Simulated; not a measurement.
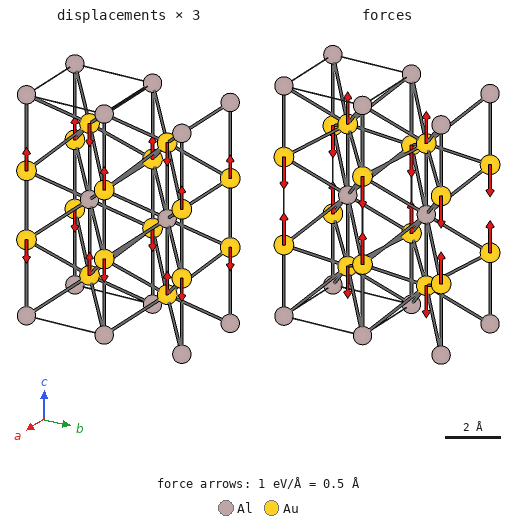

Left: a symmetric starting cell of AlAu2, with red arrows for the displacements applied to it (without the part that the change of the cell carries along). Right: the displaced structure with the computed forces. Besides, the cell is strained by +4.2 % along c and +1.2 % across it (volume +6.7 %). Style: ball-and-stick. Shown: the conventional cell (2 times the calculation's cell), repeated 1 × 2 × 1 with one cell outlined, from a free direction. Lengths and directions refer to the drawn axes.

Method: DFT PBE, scalar-relativistic, plane waves, PAW. Settings: plane-wave cutoff 420 eV; k-point mesh 18 × 18 × 18; occupations gaussian; smearing width 0.1 eV; no spin polarisation.

Describe the distortion and the response.

Answer. The Au atoms are displaced by 0.32 Å relative to the cell. No relaxation follows. The starting cell wasn't computed here and needn't be at equilibrium, so pressure and forces aren't due to the change alone. The pressure is 7.8 GPa (not all of it need come from the change, since the unchanged cell can be under pressure at this level too). The principal stresses (compression positive) are −4.8 GPa along c and 14.1 GPa across it. The largest forces, 2.6 eV/Å, act on 2 Au atoms of the calculation's cell. The forces point straight back along the displacements (cosine −1.00). Near-neighbour distances before and after: Au–Au 2.750 → 3.503 Å, Au–Au 2.882 → 2.625 Å, Al–Au 2.735 → 2.965 Å, Al–Au 3.024 → 2.832 Å. The space group stays I4/mmm (No. 139).

Run time: the PBE single point behind this (3 atoms in its input) took 45 s of wall time on one thread (processor not recorded). The command was `dft run input.yaml --threads 1 --pin off --max-ram 1331MiB --backend cpu --events-out ev --progress --plain --runs-dir out`. The program was a development build.
